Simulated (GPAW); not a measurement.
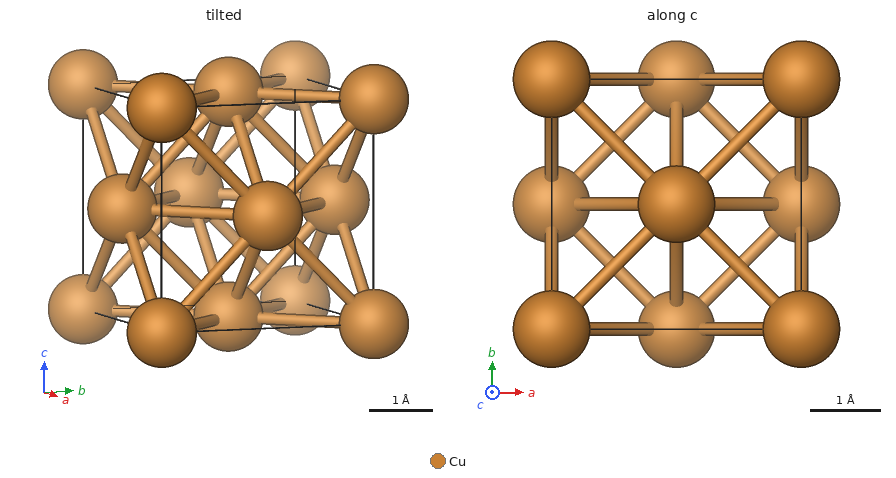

Cu, face-centred cubic (Cu type), space group Fm-3m (No. 225), a = 3.615 Å, b = 3.615 Å, c = 3.615 Å, α = 90.00°, β = 90.00°, γ = 90.00°. We look at a ball-and-stick model of the crystal slightly off an axis and along the c axis. The parallelepiped is the conventional unit cell. This one geometry was run with eight functionals. The cell is a structure as deposited in the Crystallography Open Database.

Alike in all runs: GPAW 26.7.0; potentials GPAW PAW data sets (gpaw-data 1.2.1); cutoff 600 eV; k mesh 13 × 13 × 13 on the run's cell of 1 atom; occupations fermi-dirac, width 0.05 eV; no spin polarisation; no spin-orbit coupling. All runs are metallic. Nine further levels, run on potentials with other valence shells, are left out.

| level | pressure (GPa) |
| --- | --- |
| rSCAN | -3.7 |
| M06-L | -3.6 |
| mBEEF | -2.8 |
| r4SCAN | -4.4 |
| TPSS | -4.0 |
| r2SCAN | -3.3 |
| TASK | ? |
| MS2 | -6.5 |

What does TASK give?

Pressure 0.1 GPa. That is the highest pressure of all.

Order the levels by the equilibrium volume that these pressures point to, smallest first.

MS2 (-6.5 GPa), r4SCAN (-4.4 GPa), TPSS (-4.0 GPa), rSCAN (-3.7 GPa), M06-L (-3.6 GPa), r2SCAN (-3.3 GPa), mBEEF (-2.8 GPa), TASK (0.1 GPa). A higher pressure at one volume points to a larger equilibrium volume, as long as the bulk moduli are alike; rows a few tenths of a GPa apart can't be told apart.

Caveat: rows whose functional differs from that of their potentials carry a shift in pressure and volume, which can reorder them.

Timing: 8 timed runs behind this took 33 to 75 s of wall time each (median 52 s), on one thread of AMD EPYC 7B13 (Zen 3) or Arm Neoverse V1. Among them: MS2 band structure, 33 s; mBEEF band structure, 39 s; r2SCAN band structure, 50 s; TASK band structure, 53 s; TPSS band structure, 63 s; M06-L band structure, 75 s. Each time covers all that its run computed. The hosts were shared with other jobs, which can slow a run.
